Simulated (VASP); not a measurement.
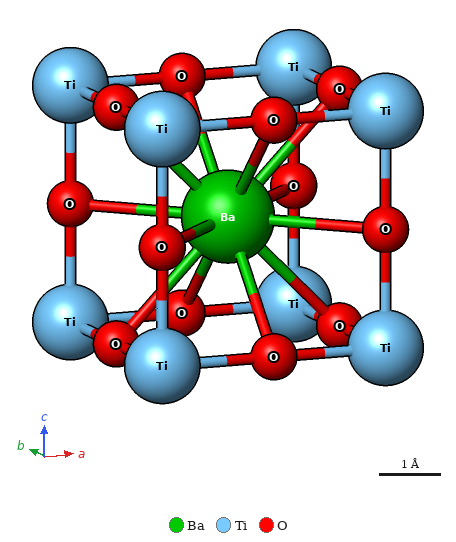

The structure as given in the input (ball-and-stick view of the cell of the calculation, seen slightly off an axis).

## Electronic-structure run of BaTiO3 (part 1 of 2)

The run: band-structure run of BaTiO3 (Pm-3m, 5 atoms in the cell). Method and program: Kohn-Sham DFT of a periodic cell, PBEsol, VASP PAW PBE potentials, recommended, no spin polarisation (VASP 6.6.1).

The structure derives from an entry of the Crystallography Open Database.

OSZICAR
```
N       E                     dE             d eps       ncg     rms          rms(c)
DAV:   1     0.414449521354E+03    0.41445E+03   -0.20524E+04  1960   0.152E+03
DAV:   2    -0.121920201369E+02   -0.42664E+03   -0.40829E+03  2252   0.412E+02
DAV:   3    -0.502466318926E+02   -0.38055E+02   -0.37700E+02  2260   0.129E+02
DAV:   4    -0.522420989910E+02   -0.19955E+01   -0.19917E+01  3168   0.257E+01
DAV:   5    -0.522741836724E+02   -0.32085E-01   -0.32078E-01  2384   0.312E+00    0.235E+01
DAV:   6    -0.422308947753E+02    0.10043E+02   -0.52230E+01  2668   0.653E+01    0.980E+00
DAV:   7    -0.421296285438E+02    0.10127E+00   -0.86200E+00  2508   0.210E+01    0.685E+00
DAV:   8    -0.419849499447E+02    0.14468E+00   -0.10571E+00  2396   0.949E+00    0.247E+00
DAV:   9    -0.419995426687E+02   -0.14593E-01   -0.18913E-01  2384   0.274E+00    0.117E+00
DAV:  10    -0.419832600618E+02    0.16283E-01   -0.87784E-02  2372   0.270E+00    0.386E-01
DAV:  11    -0.419819303468E+02    0.13297E-02   -0.86614E-03  3020   0.686E-01    0.763E-02
DAV:  12    -0.419819409450E+02   -0.10598E-04   -0.21320E-03  2456   0.454E-01    0.121E-01
DAV:  13    -0.419818000796E+02    0.14087E-03   -0.44394E-04  2656   0.165E-01    0.127E-02
DAV:  14    -0.419818117464E+02   -0.11667E-04   -0.50625E-05  2228   0.662E-02    0.341E-02
DAV:  15    -0.419818031542E+02    0.85923E-05   -0.11568E-05  2216   0.365E-02    0.906E-03
DAV:  16    -0.419818018277E+02    0.13265E-05   -0.38699E-06  2200   0.159E-02    0.325E-03
DAV:  17    -0.419818018685E+02   -0.40838E-07   -0.41311E-07  1224   0.495E-03
   1 F= -.41981802E+02 E0= -.41981802E+02  d E =-.311625E-26
       N       E                     dE             ncg
DAV:   1     0.128578144628E+04   -0.24278E+05     1960
DAV:   2    -0.123312767736E+05   -0.13617E+05     2064
DAV:   3    -0.138108760805E+05   -0.14796E+04     2548
DAV:   4    -0.138793116997E+05   -0.68436E+02     2580
DAV:   5    -0.138812623917E+05   -0.19507E+01     2592
DAV:   6    -0.138813011563E+05   -0.38765E-01     2624
DAV:   7    -0.138813016708E+05   -0.51446E-03     2556
DAV:   8    -0.138813016770E+05   -0.62174E-05     1700
DAV:   9    -0.138813016773E+05   -0.24182E-06     1312
       N       E                     dE             ncg
DAV:   1     0.126462593877E+04   -0.23533E+05     1960
DAV:   2    -0.123617341119E+05   -0.13626E+05     2124
DAV:   3    -0.138074740738E+05   -0.14457E+04     2464
DAV:   4    -0.138765950103E+05   -0.69121E+02     2616
DAV:   5    -0.138785088233E+05   -0.19138E+01     2584
DAV:   6    -0.138785440333E+05   -0.35210E-01     2676
DAV:   7    -0.138785445029E+05   -0.46960E-03     2568
DAV:   8    -0.138785445085E+05   -0.55506E-05     1832
DAV:   9    -0.138785445087E+05   -0.19428E-06     1352
       N       E                     dE             ncg
DAV:   1     0.136340933545E+04   -0.44753E+05     1960
DAV:   2    -0.125685344516E+05   -0.13932E+05     2108
DAV:   3    -0.140537480303E+05   -0.14852E+04     2576
DAV:   4    -0.141240335443E+05   -0.70286E+02     2592
DAV:   5    -0.141258730950E+05   -0.18396E+01     2640
DAV:   6    -0.141259009925E+05   -0.27898E-01     2664
DAV:   7    -0.141259013418E+05   -0.34935E-03     2664
DAV:   8    -0.141259013457E+05   -0.38158E-05     1932
DAV:   9    -0.141259013458E+05   -0.16649E-06     1480
       N       E                     dE             ncg
DAV:   1     0.192891775401E+05   -0.24808E+05     1064
DAV:   2     0.116823678457E+05   -0.76068E+04     1156
DAV:   3     0.108370611275E+05   -0.84531E+03     1460
DAV:   4     0.107991827034E+05   -0.37878E+02     1388
DAV:   5     0.107981230241E+05   -0.10597E+01     1424
DAV:   6     0.107981071337E+05   -0.15890E-01     1464
DAV:   7     0.107981068783E+05   -0.25546E-03     1460
DAV:   8     0.107981068755E+05   -0.27456E-05     1116
DAV:   9     0.107981068754E+05   -0.11105E-06      740
```

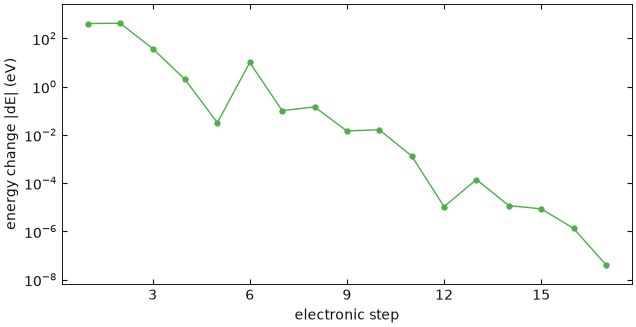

Convergence of the self-consistent field: energy change |dE| against the electronic step. It takes 17 electronic steps. The density is held fixed in the first few steps, and dE rises again when its update begins.

Parts of OUTCAR
```
PREC = Accurate
   ENCUT = 520
   EDIFF = 1E-6
   ISMEAR = 0
   LREAL = False
   LASPH = True
   NELM = 80
   ISIF = 2
   GGA = PS

 ion  position               nearest neighbor table
   1  0.500  0.500  0.500-   3 2.82   4 2.82   5 2.82   3 2.82   4 2.82   3 2.82   5 2.82   3 2.82
                             4 2.82   5 2.82   4 2.82   5 2.82   2 3.45   2 3.45   2 3.45   2 3.45
   2  0.000  0.000  0.000-   3 1.99   4 1.99   5 1.99   5 1.99   4 1.99   3 1.99   1 3.45   1 3.45
                             1 3.45   1 3.45   1 3.45   1 3.45   1 3.45   1 3.45
   3  0.500  0.000  0.000-   2 1.99   2 1.99   1 2.82   1 2.82   1 2.82   1 2.82
   4  0.000  0.500  0.000-   2 1.99   2 1.99   1 2.82   1 2.82   1 2.82   1 2.82
   5  0.000  0.000  0.500-   2 1.99   2 1.99   1 2.82   1 2.82   1 2.82   1 2.82

  LATTYP: Found a simple cubic cell.
 ALAT       =     3.9830828737

  Lattice vectors:

 A1 = (   3.9830828737,   0.0000000000,   0.0000000000)
 A2 = (   0.0000000000,   3.9830828737,   0.0000000000)
 A3 = (   0.0000000000,   0.0000000000,   3.9830828737)

Analysis of symmetry for initial positions (statically):
=====================================================================
 Subroutine PRICEL returns:
 Original cell was already a primitive cell.

 Routine SETGRP: Setting up the symmetry group for a
 simple cubic supercell.

 Subroutine GETGRP returns: Found 48 space group operations
 (whereof 48 operations were pure point group operations)
 out of a pool of 48 trial point group operations.

The static configuration has the point symmetry O_h .

Analysis of symmetry for dynamics (positions and initial velocities):
=====================================================================
 Subroutine PRICEL returns:
 Original cell was already a primitive cell.

 Routine SETGRP: Setting up the symmetry group for a
 simple cubic supercell.

 Subroutine GETGRP returns: Found 48 space group operations
 (whereof 48 operations were pure point group operations)
 out of a pool of 48 trial point group operations.

The dynamic configuration has the point symmetry O_h .

 Subroutine INISYM returns: Found 48 space group operations
 (whereof 48 operations are pure point group operations),
 and found     1 'primitive' translations

----------------------------------------------------------------------------------------

                                     Primitive cell

  volume of cell :      63.1914

  direct lattice vectors                    reciprocal lattice vectors
     3.983082874  0.000000000  0.000000000     0.251061811  0.000000000  0.000000000
     0.000000000  3.983082874  0.000000000     0.000000000  0.251061811  0.000000000
     0.000000000  0.000000000  3.983082874     0.000000000  0.000000000  0.251061811

  length of vectors
     3.983082874  3.983082874  3.983082874     0.251061811  0.251061811  0.251061811

  position of ions in fractional coordinates (direct lattice)
     0.500000000  0.500000000  0.500000000
     0.000000000  0.000000000  0.000000000
     0.500000000  0.000000000  0.000000000
     0.000000000  0.500000000  0.000000000
     0.000000000  0.000000000  0.500000000

  ion indices of the primitive-cell ions
   primitive index   ion index
                 1           1
                 2           2
                 3           3
                 4           4
                 5           5

----------------------------------------------------------------------------------------

 KPOINTS: Automatic mesh

Automatic generation of k-mesh.
 Grid dimensions read from file:
 generate k-points for:    8    8    8

 Generating k-lattice:

  Cartesian coordinates                     Fractional coordinates (reciprocal lattice)
     0.031382726  0.000000000  0.000000000     0.125000000  0.000000000  0.000000000
     0.000000000  0.031382726  0.000000000     0.000000000  0.125000000  0.000000000
     0.000000000  0.000000000  0.031382726     0.000000000  0.000000000  0.125000000

  Length of vectors
     0.031382726  0.031382726  0.031382726

  Shift w.r.t. Gamma in fractional coordinates (k-lattice)
     0.000000000  0.000000000  0.000000000

 Subroutine IBZKPT returns following result:
 ===========================================

 Found     35 irreducible k-points:

 Following reciprocal coordinates:
            Coordinates               Weight
  0.000000  0.000000  0.000000      1.000000
  0.125000  0.000000  0.000000      6.000000
  0.250000  0.000000  0.000000      6.000000
  0.375000  0.000000  0.000000      6.000000
  0.500000  0.000000  0.000000      3.000000
  0.125000  0.125000  0.000000     12.000000
  0.250000  0.125000  0.000000     24.000000
  0.375000  0.125000  0.000000     24.000000
  0.500000  0.125000  0.000000     12.000000
  0.250000  0.250000  0.000000     12.000000
  0.375000  0.250000  0.000000     24.000000
  0.500000  0.250000  0.000000     12.000000
  0.375000  0.375000  0.000000     12.000000
  0.500000  0.375000  0.000000     12.000000
  0.500000  0.500000  0.000000      3.000000
  0.125000  0.125000  0.125000      8.000000
  0.250000  0.125000  0.125000     24.000000
  0.375000  0.125000  0.125000     24.000000
  0.500000  0.125000  0.125000     12.000000
  0.250000  0.250000  0.125000     24.000000
  0.375000  0.250000  0.125000     48.000000
  0.500000  0.250000  0.125000     24.000000
  0.375000  0.375000  0.125000     24.000000
  0.500000  0.375000  0.125000     24.000000
 [... further k-points ...]
   k-points           NKPTS =     35   k-points in BZ     NKDIM =     35   number of bands    NBANDS=     28
   number of dos      NEDOS =    301   number of ions     NIONS =      5
   total plane-waves  NPLWV =  27000
   dimension x,y,z NGX =    30 NGY =   30 NGZ =   30
   dimension x,y,z NGXF=    60 NGYF=   60 NGZF=   60
   ions per type =               1   1   3
   NGX,Y,Z   is equivalent  to a cutoff of  12.52, 12.52, 12.52 a.u.
   NGXF,Y,Z  is equivalent  to a cutoff of  25.04, 25.04, 25.04 a.u.
 SYSTEM =  unknown system
   PREC   = accura    normal or accurate (medium, high low for compatibility)
   ISTART =      0    job   : 0-new  1-cont  2-samecut
   ICHARG =      2    charge: 1-file 2-atom 10-const
   ISPIN  =      1    spin polarized calculation?
   LNONCOLLINEAR =      F non collinear calculations
   LSORBIT =      F    spin-orbit coupling
   LASPH  =      T    aspherical Exc in radial PAW
   ENCUT  =  520.0 eV  38.22 Ry    6.18 a.u.   7.41  7.41  7.41*2*pi/ulx,y,z
   NELM   =     80;   NELMIN=  2; NELMDL= -5     # of ELM steps
   EDIFF  = 0.1E-05   stopping-criterion for ELM
   LREAL  =      F    real-space projection
   EDIFFG = 0.1E-04   stopping-criterion for IOM
   NSW    =      0    number of steps for IOM
   IBRION =     -1    ionic relax: 0-MD 1-quasi-New 2-CG
   NFREE  =      0    steps in history (QN), initial steepest desc. (CG)
   ISIF   =      2    stress and relaxation
   ISYM   =      2    0-nonsym 1-usesym 2-fastsym
   POTIM  = 0.5000    time-step for ionic-motion
   TEBEG  =    0.0;   TEEND  =   0.0 temperature during run
   PSTRESS=    0.0 pullay stress
   NELECT =      40.0000    total number of electrons
   NUPDOWN=      -1.0000    fix difference up-down
   EMIN   =  10.00;   EMAX   =-10.00  energy-range for DOS
   EFERMI =   0.00;   METHOD = LEGACY
   ISMEAR =     0;   SIGMA  =   0.03  broadening in eV -4-tet -1-fermi 0-gaus
   EFERMI_NEDOS =   21; number of points for ismear=-14 and -15
   IALGO  =     38    algorithm
   IMIX   =      4    mixing-type and parameters
     AMIX     =   0.40;   BMIX     =  1.00
     AMIX_MAG =   1.60;   BMIX_MAG =  1.00
  volume/ion in A,a.u.               =      12.64        85.29
  Fermi-wavevector in a.u.,A,eV,Ry     =   1.405644  2.656283 26.882886  1.975836
  Thomas-Fermi vector in A             =   2.528085
   LORBIT       =      0    0 simple, 1 ext, 2 COOP (PROOUT), +10 PAW based schemes
   GGA     = PS    functional components
   LHFCALC =     F    Hartree Fock is set to
   AEXX    =    0.0000 exact exchange contribution
   IVDW    =     0    specifies the selected vdW correction
   LEPSILON=     F    determine dielectric tensor
   LRPA    =     F    only Hartree local field effects (RPA)
 non-spin polarized calculation
 Gauss-broadening in eV      SIGMA  =   0.03
  energy-cutoff  :      520.00
  volume of cell :       63.19
 maximum number of plane-waves:      1743
 NGX is ok and might be reduce to    30
   NGX = 15   NGY = 15   NGZ = 15

 number of electron      39.9999977 magnetization

 Free energy of the ion-electron system (eV)
  ---------------------------------------------------
  ext. energy  EPLUGINS =         0.00000000
  ---------------------------------------------------
  free energy    TOTEN  =       -41.98180187 eV

  energy without entropy =      -41.98180187  energy(sigma->0) =      -41.98180187

 the core state eigenenergies are
   1-  1s -37236.2575  2s  -5873.7633  2p  -5264.9686  3s  -1229.3089  3p  -1034.2422
       3d   -751.1945  4s   -230.4650  4p   -167.5734  4d    -76.3169
   2-  1s  -4858.9498  2s   -527.9550  2p   -435.2119
   3-  1s   -500.4920
   4-  1s   -500.4920
   5-  1s   -500.4920

 E-fermi :   4.0201     XC(G=0): -11.5949     alpha+bet :-14.7549

 val. band max:        3.8041797316   @ k =   0.5000   0.5000   0.5000
 cond. band min:       5.5307205884   @ k =   0.0000   0.0000   0.0000
 fundamental gap:      1.7265408568
 Fermi energy:         4.0201306301

 k-point     1 :       0.0000    0.0000    0.0000
  band No.  band energies     occupation
      1     -52.5045      2.00000
      2     -28.8367      2.00000
      3     -28.8367      2.00000
      4     -28.8367      2.00000
      5     -20.9224      2.00000
      6     -13.0443      2.00000
      7     -12.3561      2.00000
      8     -12.3561      2.00000
      9      -6.1088      2.00000
     10      -6.1088      2.00000
     11      -6.1088      2.00000
     12       1.4897      2.00000
     13       1.4897      2.00000
     14       1.4897      2.00000
     15       2.6708      2.00000
     16       2.6708      2.00000
     17       2.6708      2.00000
     18       3.6739      2.00000
     19       3.6739      2.00000
     20       3.6739      2.00000
     21       5.5307      0.00000
     22       5.5307      0.00000
     23       5.5307      0.00000
     24       7.8401      0.00000
     25       7.8401      0.00000
     26       8.7339      0.00000
     27       8.7339      0.00000
     28      11.1513      0.00000
```

The PBEsol band structure behind this (5 atoms in its input) needed 88 s of wall time on one MPI rank of Intel Xeon Platinum 8559C (Emerald Rapids). Launch command: `mpirun -np 1 vasp_std > vasp.out`. The host was shared, so the time is rough.
